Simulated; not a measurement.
# ZrS₂: a line through an energy map

Aim: follow the energy of ZrS₂ (P-3m1, No. 164; 3 atoms in the cell) along one coordinate, lattice constant a (and b), with the other held at lattice constant c = 5.180 Å.

Computed with an electronic-structure code (DFT PBEsol, scalar-relativistic, plane waves, PAW, unless a step's input says otherwise).

16 further runs of the same task are left out: 16 set aside as unsound or not needed.

### 1 Starting point

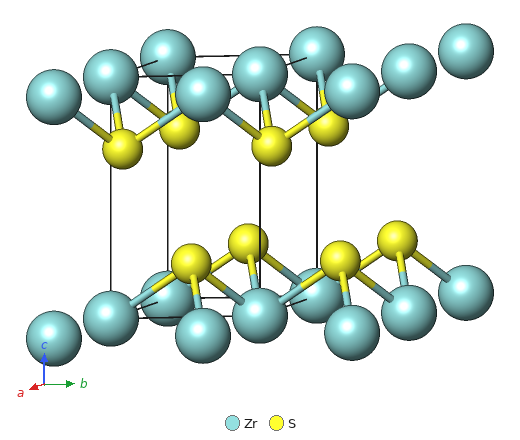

The starting structure, seen slightly off an axis (zirconium light teal, sulfur yellow). 2×2×1 cells are drawn. Atoms on the faces are drawn again on the opposite ones.

Structure file:

```
Zr S
1.0
     3.62822    0.00000    0.00000
    -1.81411    3.14213    0.00000
     0.00000    0.00000    5.88612
Zr S
1 2
Direct
  0.00000 0.00000 0.00000
  0.33333 0.66667 0.24681
  0.66667 0.33333 0.75319
```

It is the result of an earlier relaxation at this level (volume 22.37 Å³/atom; gap on the mesh: 0.81 eV).

### 2 What is varied

The energy is mapped over the lattice constants a and c of the conventional cell.

The axes are (1) lattice constant a (and b): 7 values from 3.374 to 3.882 Å; (2) lattice constant c: 7 values from 5.180 to 6.593 Å.

Nothing else is relaxed (fractional coordinates fixed). Energies count from the relaxed crystal. Points are written as (first, second).

### 3 Point (3.374 Å, 5.180 Å)

Input file input.yaml:

```yaml
crystal:
  lattice:
    - [3.3742, 0.0, 0.0]
    - [-1.6871, 2.9221429174, 0.0]
    - [0.0, 0.0, 5.1798]
  atoms:
    - { symbol: Zr, position: [0.0, 0.0, 0.0] }
    - { symbol: S, position: [0.3333333333, 0.6666666667, 0.2468067758] }
    - { symbol: S, position: [0.6666666667, 0.3333333333, 0.7531932242] }
basis:
  ecutwfc: 420
kpoints:
  mp_grid: { grid: [9, 9, 6] }
hamiltonian:
  xc: pbesol
  pseudopotentials: { kind: paw, paw: { folder: soft_1 } }
scf:
  occupations: { method: gaussian, width: 0.05 }
output:
  forces: true
  stress: true
  eigenvalues: true
```

Run with:

```sh
$ dft run input.yaml --threads 1 --pin off --max-ram 2048MiB --backend cpu --events-out ev --progress --plain --runs-dir out
```

The log of the run (excerpt; [...] marks lines left out):

```text
Warning: <dir> the record states the generating functional pbe (its physics header spells it `PBE`), which answers neither for hamiltonian.xc's functional nor for the pbesol family's — results may be inconsistent (PPs are generated against a specific XC)
[...]
Warning: RAYON_NUM_THREADS=1 ignored (pool sized by the plan → 1); use --threads N
[...]
Pseudopotentials: kind: paw
Pseudopotential: Zr, paw, valence charge 12, recommended cutoff 420 eV (normal), <dir>
Pseudopotential: S, paw, valence charge 6, recommended cutoff 420 eV (normal), <dir>
Functional definition: PBEsol
[...]
Crystal: 3 atoms, lattice volume = 51.072 Å³
Basis set: ecut = 420 eV, 977 PW (Γ), exchange–correlation on 48×48×72 points (8 copies of the dense FFT grid, shifted against one another)
Bands: 16, of which v1, the nominal top of the filled ones, is band 12 counted from 1 (11 counted from 0)
Symmetry: 12 space group operations
Space group: P-3m1 (ITA 164), of the structure as read, at distance tolerance 3.7e-5 Å
k-points: 62 of 486
[...]
SCF iter   1: F=—  HF=-5903.665033 eV  |F-HF|=—  |Δ(HF+E_count)|=         —  Δρ=7.28e-2  dr2=9.32e0  ethr=3.10e-3  ⟨swp⟩=6.6  Hψ=6455  notcnv=0
[...]
SCF iter   8: F=-5901.414712 eV  HF=-5901.414712 eV  |F-HF|=2.44e-10  |Δ(HF+E_count)|=   2.04e-8  Δρ=1.31e-6  dr2=3.03e-10  ethr=3.38e-10  ⟨swp⟩=3.3  Hψ=4005  notcnv=0
[...]
SCF converged after 8 iterations
Free energy (F): -5901.414712 eV
[...]
E sigma→0 (E₀):  -5901.414712 eV
Fermi energy:    11.606151 eV
[...]
--- Forces (eV/Å), atoms counted from 1 ---
  atom   1  Zr    -0.00000000    -0.00000000     0.00000000
  atom   2  S     -0.00000000     0.00000000     4.60961036
  atom   3  S      0.00000000    -0.00000000    -4.60961036
[...]
--- Stress (GPa, compression-positive) ---
       45.371969       0.000000       0.000000
        0.000000      45.371969      -0.000000
        0.000000      -0.000000      41.963380
  P = ⅓ Tr σ = 44.2358 GPa (442.358 kbar)
--- Band table (eV; the first three rows and the last of 62) ---
  k-point 0: bands = ["-36.8630", "-15.3321", "-14.9387", "-14.9387", "-3.0567", "-0.1442", "4.9779", "7.0514", "7.0514", "11.1631", "11.1631", "11.3399", "12.5207", "12.5207", "13.9988", "16.8351"]
[...]
```

Run time: 6.3 s. Hardware: 1 thread of Arm Neoverse N1, shared host; peak memory 0.32 GiB.

That is 587 meV/atom from the zero.

### 4 The run at (3.544 Å, 5.180 Å)

Changes to input.yaml since step 3:

```diff
@@ -2,4 +2,4 @@
   lattice:
-    - [3.3742, 0.0, 0.0]
-    - [-1.6871, 2.9221429174, 0.0]
+    - [3.5436, 0.0, 0.0]
+    - [-1.7718, 3.0688476209, 0.0]
     - [0.0, 0.0, 5.1798]
```

Run with:

```sh
$ dft run input.yaml --threads 1 --pin off --max-ram 2048MiB --backend cpu --events-out ev --progress --plain --runs-dir out
```

The log of the run (excerpt; [...] marks lines left out):

```text
Warning: <dir> the record states the generating functional pbe (its physics header spells it `PBE`), which answers neither for hamiltonian.xc's functional nor for the pbesol family's — results may be inconsistent (PPs are generated against a specific XC)
[...]
Warning: RAYON_NUM_THREADS=1 ignored (pool sized by the plan → 1); use --threads N
[...]
[... 4 set-up lines as earlier in the session ...]
[...]
Crystal: 3 atoms, lattice volume = 56.329 Å³
Basis set: ecut = 420 eV, 1091 PW (Γ), exchange–correlation on 48×48×72 points (8 copies of the dense FFT grid, shifted against one another)
Bands: 16, of which v1, the nominal top of the filled ones, is band 12 counted from 1 (11 counted from 0)
[... 1 set-up line as earlier in the session ...]
Space group: P-3m1 (ITA 164), of the structure as read, at distance tolerance 3.8e-5 Å
k-points: 62 of 486
[...]
SCF iter   1: F=—  HF=-5903.987793 eV  |F-HF|=—  |Δ(HF+E_count)|=         —  Δρ=5.90e-2  dr2=6.05e0  ethr=3.10e-3  ⟨swp⟩=6.4  Hψ=6244  notcnv=0
[...]
SCF iter   7: F=-5902.477512 eV  HF=-5902.477512 eV  |F-HF|=6.51e-9  |Δ(HF+E_count)|=   2.63e-7  Δρ=6.96e-6  dr2=2.06e-8  ethr=4.17e-10  ⟨swp⟩=8.4  Hψ=5541  notcnv=0
[...]
SCF converged after 7 iterations
Free energy (F): -5902.477512 eV
[...]
E sigma→0 (E₀):  -5902.477512 eV
Fermi energy:    10.389244 eV
[...]
--- Forces (eV/Å), atoms counted from 1 ---
  atom   1  Zr    -0.00000000    -0.00000000     0.00000000
  atom   2  S     -0.00000000    -0.00000000     2.68477631
  atom   3  S      0.00000000     0.00000000    -2.68477631
[...]
--- Stress (GPa, compression-positive) ---
       21.082225       0.000000       0.000000
        0.000000      21.082225       0.000000
        0.000000       0.000000      24.255296
  P = ⅓ Tr σ = 22.1399 GPa (221.399 kbar)
--- Band table (eV; the first three rows and the last of 62) ---
  k-point 0: bands = ["-38.7063", "-16.9867", "-16.7645", "-16.7645", "-4.0360", "-1.4764", "4.1692", "5.7919", "5.7919", "9.5249", "9.5249", "10.0462", "11.0413", "11.0413", "12.6404", "15.0788"]
[...]
```

Run time: 6 s. Hardware: 1 thread of Arm Neoverse N1, shared host; peak memory 0.33 GiB.

On the map this point reads 233 meV/atom.

### 5 Grid point (3.628 Å, 5.180 Å)

Changes to input.yaml since step 4:

```diff
@@ -2,4 +2,4 @@
   lattice:
-    - [3.5436, 0.0, 0.0]
-    - [-1.7718, 3.0688476209, 0.0]
+    - [3.6282246054, 0.0, 0.0]
+    - [-1.8141123027, 3.1421346789, 0.0]
     - [0.0, 0.0, 5.1798]
```

Run with:

```sh
$ dft run input.yaml --threads 1 --pin off --max-ram 2048MiB --backend cpu --events-out ev --progress --plain --runs-dir out
```

The log of the run (excerpt; [...] marks lines left out):

```text
Warning: <dir> the record states the generating functional pbe (its physics header spells it `PBE`), which answers neither for hamiltonian.xc's functional nor for the pbesol family's — results may be inconsistent (PPs are generated against a specific XC)
[...]
Warning: RAYON_NUM_THREADS=1 ignored (pool sized by the plan → 1); use --threads N
[...]
[... 4 set-up lines as earlier in the session ...]
[...]
Crystal: 3 atoms, lattice volume = 59.052 Å³
Basis set: ecut = 420 eV, 1157 PW (Γ), exchange–correlation on 50×50×72 points (8 copies of the dense FFT grid, shifted against one another)
Bands: 16, of which v1, the nominal top of the filled ones, is band 12 counted from 1 (11 counted from 0)
[... 1 set-up line as earlier in the session ...]
Space group: P-3m1 (ITA 164), of the structure as read, at distance tolerance 3.9e-5 Å
k-points: 62 of 486
[...]
SCF iter   1: F=—  HF=-5903.990021 eV  |F-HF|=—  |Δ(HF+E_count)|=         —  Δρ=5.35e-2  dr2=4.90e0  ethr=3.10e-3  ⟨swp⟩=6.1  Hψ=6215  notcnv=0
[...]
SCF iter   8: F=-5902.755195 eV  HF=-5902.755195 eV  |F-HF|=1.79e-9  |Δ(HF+E_count)|=   3.89e-7  Δρ=6.10e-6  dr2=3.08e-8  ethr=4.17e-10  ⟨swp⟩=7.8  Hψ=5311  notcnv=0
[...]
SCF converged after 8 iterations
Free energy (F): -5902.755195 eV
[...]
E sigma→0 (E₀):  -5902.755195 eV
Fermi energy:    9.830445 eV
[...]
--- Forces (eV/Å), atoms counted from 1 ---
  atom   1  Zr    -0.00000000    -0.00000000     0.00000000
  atom   2  S     -0.00000000     0.00000000     1.91365032
  atom   3  S      0.00000000    -0.00000000    -1.91365032
[...]
--- Stress (GPa, compression-positive) ---
       11.923007       0.000000      -0.000000
       -0.000000      11.923007      -0.000000
       -0.000000      -0.000000      17.719292
  P = ⅓ Tr σ = 13.8551 GPa (138.551 kbar)
--- Band table (eV; the first three rows and the last of 62) ---
  k-point 0: bands = ["-39.5632", "-17.7760", "-17.6001", "-17.6001", "-4.4636", "-2.0608", "3.8175", "5.2416", "5.2416", "8.7999", "8.7999", "9.4503", "10.3683", "10.3683", "11.9487", "14.2978"]
[...]
```

Run time: 6.6 s. Hardware: 1 thread of Arm Neoverse N1, shared host; peak memory 0.33 GiB.

Energy on the map's scale: 140 meV/atom.

### 6 The run at (3.713 Å, 5.180 Å)

Changes to input.yaml since step 5:

```diff
@@ -2,4 +2,4 @@
   lattice:
-    - [3.6282246054, 0.0, 0.0]
-    - [-1.8141123027, 3.1421346789, 0.0]
+    - [3.7129, 0.0, 0.0]
+    - [-1.85645, 3.2154657217, 0.0]
     - [0.0, 0.0, 5.1798]
@@ -22 +22,5 @@
   eigenvalues: true
+  write_density: true
+  write_potential: true
+  elf: true
+  volumetric_format: npy
```

Run with:

```sh
$ dft run input.yaml --threads 1 --pin off --max-ram 2048MiB --backend cpu --events-out ev --progress --plain --runs-dir out
```

The log of the run (excerpt; [...] marks lines left out):

```text
Warning: <dir> the record states the generating functional pbe (its physics header spells it `PBE`), which answers neither for hamiltonian.xc's functional nor for the pbesol family's — results may be inconsistent (PPs are generated against a specific XC)
[...]
Warning: RAYON_NUM_THREADS=1 ignored (pool sized by the plan → 1); use --threads N
[...]
[... 4 set-up lines as earlier in the session ...]
[...]
Crystal: 3 atoms, lattice volume = 61.840 Å³
Basis set: ecut = 420 eV, 1241 PW (Γ), exchange–correlation on 50×50×72 points (8 copies of the dense FFT grid, shifted against one another)
Bands: 16, of which v1, the nominal top of the filled ones, is band 12 counted from 1 (11 counted from 0)
[... 1 set-up line as earlier in the session ...]
Space group: P-3m1 (ITA 164), of the structure as read, at distance tolerance 4.0e-5 Å
k-points: 62 of 486
[...]
SCF iter   1: F=—  HF=-5903.903280 eV  |F-HF|=—  |Δ(HF+E_count)|=         —  Δρ=4.88e-2  dr2=3.99e0  ethr=3.10e-3  ⟨swp⟩=6.2  Hψ=6189  notcnv=0
[...]
SCF iter   8: F=-5902.894407 eV  HF=-5902.894407 eV  |F-HF|=4.64e-9  |Δ(HF+E_count)|=   4.42e-7  Δρ=6.20e-6  dr2=3.49e-8  ethr=4.17e-10  ⟨swp⟩=12.8  Hψ=8168  notcnv=0
[...]
SCF converged after 8 iterations
Free energy (F): -5902.894407 eV
[...]
E sigma→0 (E₀):  -5902.894407 eV
Fermi energy:    9.245165 eV
[...]
--- Forces (eV/Å), atoms counted from 1 ---
  atom   1  Zr     0.00000000    -0.00000000     0.00000000
  atom   2  S     -0.00000000     0.00000000     1.25114515
  atom   3  S      0.00000000    -0.00000000    -1.25114515
[...]
--- Stress (GPa, compression-positive) ---
        4.347197       0.000000       0.000000
        0.000000       4.347197      -0.000000
        0.000000      -0.000000      12.378129
  P = ⅓ Tr σ = 7.0242 GPa (70.242 kbar)
--- Band table (eV; the first three rows and the last of 62) ---
  k-point 0: bands = ["-40.3795", "-18.5387", "-18.3908", "-18.3908", "-4.8569", "-2.6007", "3.4941", "4.7364", "4.7364", "8.1286", "8.1286", "8.8838", "9.7327", "9.7327", "11.2538", "13.5751"]
[...]
```

Run time: 8.7 s. Hardware: 1 thread of Arm Neoverse N1, shared host; peak memory 0.34 GiB.

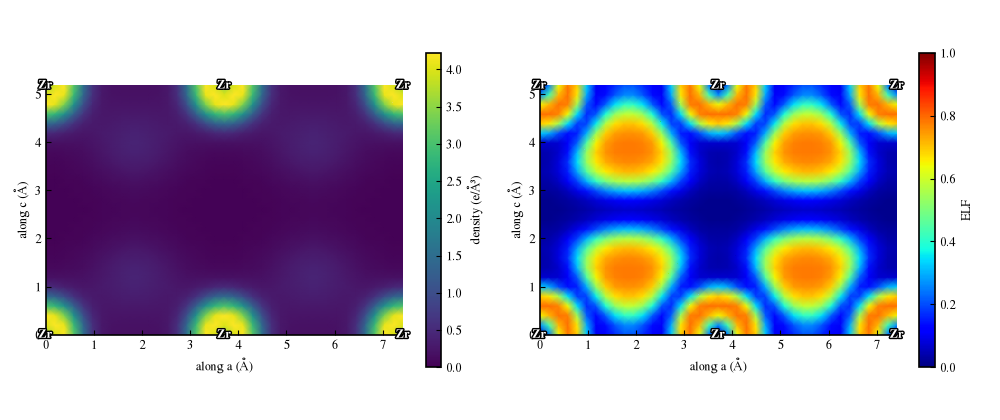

Density (left) and ELF (right) in a lattice plane of the grid's cell (edges 3.71 and 5.18 Å, at 0.000 of the third edge), which holds Zr. Only atoms in the plane are labelled. Both are smooth fields of the valence electrons: close to the nuclei they are not physical.

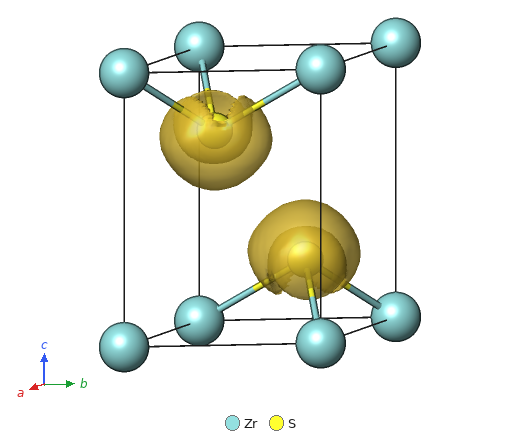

Surface of ELF = 0.83, drawn in one cell.

Outside the cores ELF peaks at 0.89 beside S, off the lines to its neighbours, 0.9 Å from S.

That is 94 meV/atom from the zero.

### 7 Point (3.882 Å, 5.180 Å)

Changes to input.yaml since step 6:

```diff
@@ -2,4 +2,4 @@
   lattice:
-    - [3.7129, 0.0, 0.0]
-    - [-1.85645, 3.2154657217, 0.0]
+    - [3.8822, 0.0, 0.0]
+    - [-1.9411, 3.3620838226, 0.0]
     - [0.0, 0.0, 5.1798]
@@ -22,5 +22 @@
   eigenvalues: true
-  write_density: true
-  write_potential: true
-  elf: true
-  volumetric_format: npy
```

Run with:

```sh
$ dft run input.yaml --threads 1 --pin off --max-ram 2048MiB --backend cpu --events-out ev --progress --plain --runs-dir out
```

The log of the run (excerpt; [...] marks lines left out):

```text
Warning: <dir> the record states the generating functional pbe (its physics header spells it `PBE`), which answers neither for hamiltonian.xc's functional nor for the pbesol family's — results may be inconsistent (PPs are generated against a specific XC)
[...]
Warning: RAYON_NUM_THREADS=1 ignored (pool sized by the plan → 1); use --threads N
[...]
[... 4 set-up lines as earlier in the session ...]
[...]
Crystal: 3 atoms, lattice volume = 67.608 Å³
Basis set: ecut = 420 eV, 1349 PW (Γ), exchange–correlation on 54×54×72 points (8 copies of the dense FFT grid, shifted against one another)
Bands: 16, of which v1, the nominal top of the filled ones, is band 12 counted from 1 (11 counted from 0)
[... 1 set-up line as earlier in the session ...]
Space group: P-3m1 (ITA 164), of the structure as read, at distance tolerance 4.1e-5 Å
k-points: 62 of 486
[...]
SCF iter   1: F=—  HF=-5903.505918 eV  |F-HF|=—  |Δ(HF+E_count)|=         —  Δρ=4.14e-2  dr2=2.67e0  ethr=3.10e-3  ⟨swp⟩=6.1  Hψ=6081  notcnv=0
[...]
SCF iter   8: F=-5902.831971 eV  HF=-5902.831971 eV  |F-HF|=1.46e-8  |Δ(HF+E_count)|=   6.49e-7  Δρ=6.71e-6  dr2=4.39e-8  ethr=4.17e-10  ⟨swp⟩=7.9  Hψ=5345  notcnv=0
[...]
SCF converged after 8 iterations
Free energy (F): -5902.831971 eV
[...]
E sigma→0 (E₀):  -5902.831971 eV
Fermi energy:    8.132603 eV
[...]
--- Forces (eV/Å), atoms counted from 1 ---
  atom   1  Zr    -0.00000000    -0.00000000     0.00000000
  atom   2  S      0.00000000    -0.00000000     0.20710336
  atom   3  S      0.00000000     0.00000000    -0.20710336
[...]
--- Stress (GPa, compression-positive) ---
       -6.973541      -0.000000      -0.000000
       -0.000000      -6.973541       0.000000
       -0.000000       0.000000       4.520865
  P = ⅓ Tr σ = -3.1421 GPa (-31.421 kbar)
--- Band table (eV; the first three rows and the last of 62) ---
  k-point 0: bands = ["-41.8928", "-19.9775", "-19.8480", "-19.8480", "-5.5562", "-3.5674", "2.9198", "3.8440", "3.8440", "6.9280", "6.9280", "7.8322", "8.5613", "8.5613", "9.8816", "12.1423"]
[...]
```

Wall time 7.1 s (1 thread of Arm Neoverse N1, shared host); peak memory 0.34 GiB.

On the map this point reads 115 meV/atom.

### 8 What came out

```
lattice constant a (and b) (Å)  step  energy (meV/atom)  slope (meV/atom per Å)  pressure (GPa)  band gap on the k-mesh (eV)  largest force on an atom (eV/Å)
                         3.374     3                587                   −2858            44.2                         0.48                             4.61
                         3.459     –                379                   −2074            32.2                         0.60                             3.58
                         3.544     4                233                   −1394            22.1                         0.69                             2.69
                         3.628     5                140                    −807            13.9                         0.77                             1.91
                         3.713     6                 94                    −301             7.0                         0.72                             1.25
                         3.797     –                 87                     133             1.4                         0.66                             0.69
                         3.882     7                115                     505            −3.1                         0.60                             0.21
```

Energies count from the relaxed crystal. Rows without a step come from runs not printed here or follow by symmetry. Slopes come from the forces (and the stress, where the cell changes), not from differences of energies.

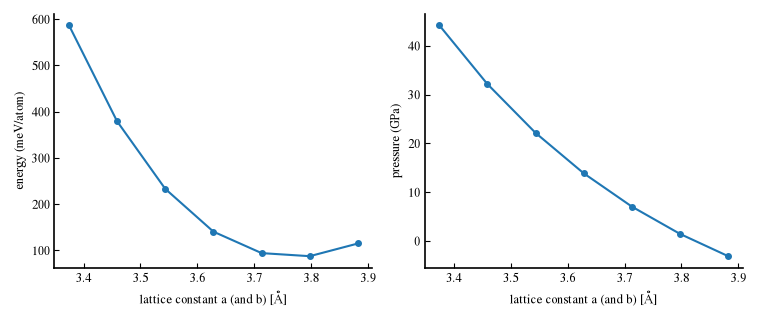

Energy and pressure along the line.

The lowest point of the line is at 3.797 Å, 87 meV/atom from the zero. Energies and slopes round the minimum, fitted together, put the minimum at 3.7700 Å, with a curvature of about 5000 meV/atom per Å². The highest point computed, at 3.374 Å, lies 500 meV/atom above the lowest. This is one cut through a surface in two coordinates; the map's lowest point lies off it. With the other coordinates free, the energies away from the reference would be the same or lower. The gap on the mesh closes on part of the grid.

These are semilocal Kohn-Sham gaps, which aren't the measured quantity. Such gaps usually fall short of the measured ones.
